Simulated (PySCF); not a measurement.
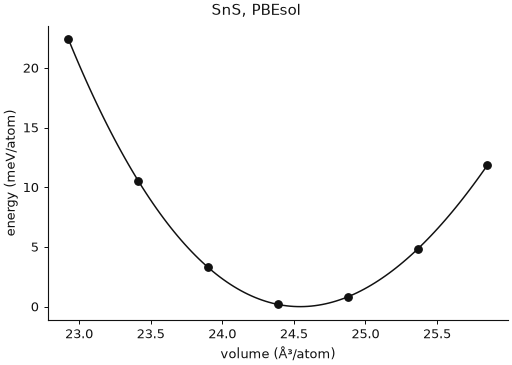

The plot gives the computed energy against volume for SnS, space group Fm-3m (No. 225).

Cell as given: a = 4.101 Å, b = 4.101 Å, c = 4.101 Å, α = 60.00°, β = 60.00°, γ = 60.00°; 2 atoms.

How it was computed, with PySCF 2.14.0: periodic DFT in Gaussian orbitals, no spin polarisation; energies at scaled volumes of the given cell, shape and fractions fixed, counted from the fit's minimum, third-order Birch-Murnaghan fit. Level: PBEsol.

- k mesh: 5×5×5
- occupations: Fermi–Dirac
- smearing width: 0.05 eV
- potentials: DZVP MOLOPT SR/GTH PBE
- density cutoff: 66 Ha
- program settings: basis S DZVP-MOLOPT-SR-GTH-q6, basis Sn DZVP-MOLOPT-SR-GTH-q4

> Give the fitted equation-of-state parameters.

A third-order Birch–Murnaghan fit gives V0 = 24.54 Å³/atom, B0 = 59.7 GPa and B′ = 4.2.

Run time: the PySCF run behind this (2 atoms in its input) took 89 s of wall time on 4 threads of Intel Xeon 6975P-C (Granite Rapids). The host was shared with other jobs, which can slow a run.
